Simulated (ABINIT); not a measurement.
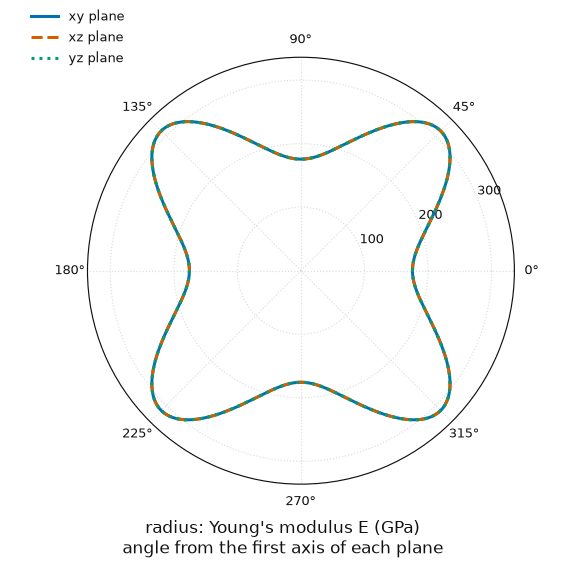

Plotted: Young's modulus as a function of direction in the xy, xz and yz planes for AlN, space group F-43m (No. 216).

The given structure:
```xyz
2
Lattice="0.0000 2.1884 2.1884 2.1884 0.0000 2.1884 2.1884 2.1884 0.0000" Properties=species:S:1:pos:R:3 pbc="T T T"
Al    0.0000    0.0000    0.0000
N     1.0942    1.0942    1.0942
```

How it was computed, with ABINIT 10.8.3: plane-wave DFT, no spin polarisation; elastic constants in Voigt order on the axes of the given cell. Level: PBEsol.

| setting | value |
| --- | --- |
| k mesh | 6×6×6 |
| occupations | fixed |
| potentials | PseudoDojo NC SR PBEsol v0.4.1 standard |
| wave cutoff | 1143 eV |
| program settings | cutoff over hint 1 |

This calculation gives: bulk modulus 200.8 GPa, shear modulus 120.2 GPa, least Young's modulus over all directions 175.5 GPa and largest 418.8 GPa.

Now Al is replaced by Ga on all its sites, which gives GaN in the same structure (cell of 11.39 Å³/atom against 10.48). What happens?

The bulk modulus falls from 200.8 to 187.7 GPa (−6.5 %), the shear modulus falls from 120.2 to 105.1 GPa (−13 %), the least Young's modulus over all directions falls from 175.5 to 166.3 GPa (−5.2 %) and the largest falls from 418.8 to 356.3 GPa (−15 %).

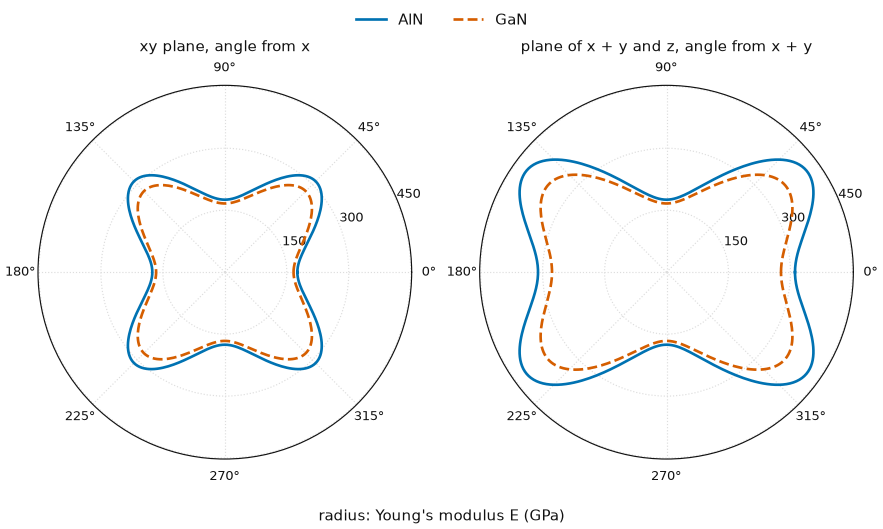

The two results together.

Cost: of two timed runs behind this (PBEsol elastic-constant; inputs of 2 atoms), the shorter took 8.4 min of wall time and the longer 9.9 min, on 1 to 4 threads or MPI ranks of Arm Neoverse V1 or Intel Xeon Platinum 8375C (Ice Lake). The hosts were shared with other jobs, which can slow a run.
